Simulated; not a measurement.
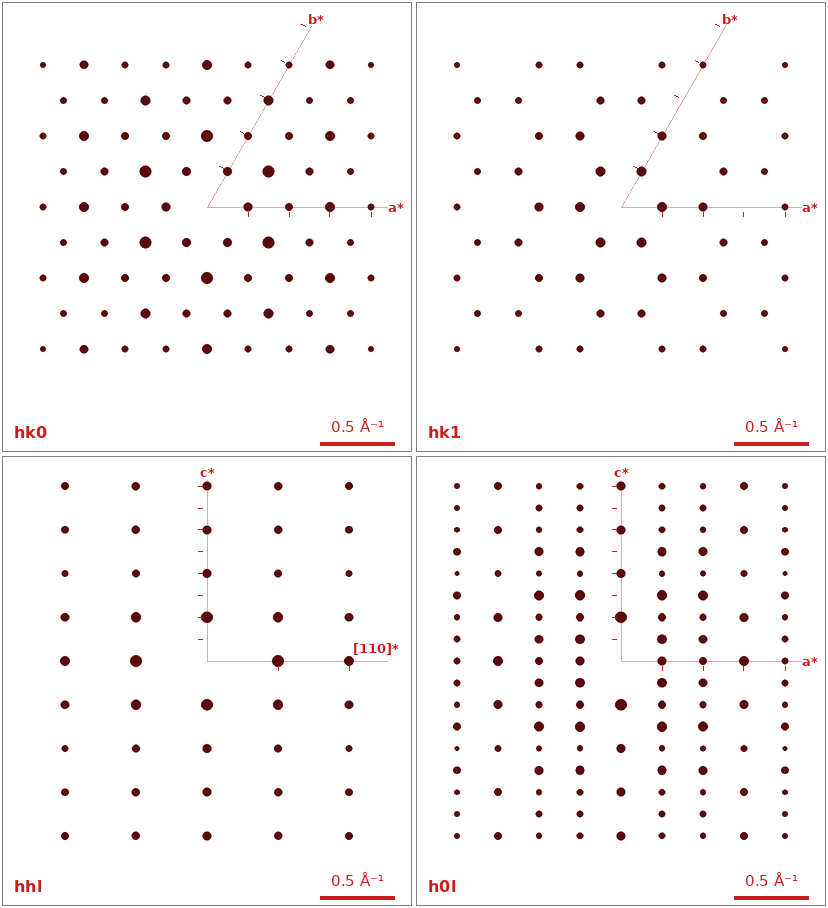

Simulated precession-type sections (X-rays; kinematic intensities, B = 0.5 Å²). The ticks mark integer indices of the conventional cell.

What cell do the layers give?

Answer. a* = 0.277, b* = 0.277, c* = 0.148 Å⁻¹, γ* = 60°; the cell is hexagonal with a = 4.16 Å, c = 6.77 Å (hexagonal axes).

Which reflection conditions do the layers show?

Answer. Reflections are present only under these conditions. hkl: no condition; hk0: no condition; h0l: no condition; hhl: l = 2n; 00l: l = 2n. The lattice is primitive (P). Further gaps, such as 3 0 1, 0 3 1, 3 0 3, come from atoms on special positions, not from the group's general conditions.

Which space groups fit?

Answer. The intensities have Laue symmetry 6/mmm (the hk0 layer shows 6mm, hk1 shows 6mm). With these conditions the candidates are P6_3mc (No. 186), P-62c (No. 190), P6_3/mmc (No. 194). Diffraction geometry alone does not choose among them; the structure has P6_3mc. The compound is CdS. Structure: the geometry relaxed in a fixed cell with DFT r2SCAN, scalar-relativistic, plane waves, PAW.

Run time: the r2SCAN relaxation behind this (4 atoms in its input) took 75 s (wall time) on 4 threads of Intel Xeon at 2.5 GHz (Skylake/Cascade Lake), with a peak memory of 0.61 GiB. The host was shared, and the program was a development build.
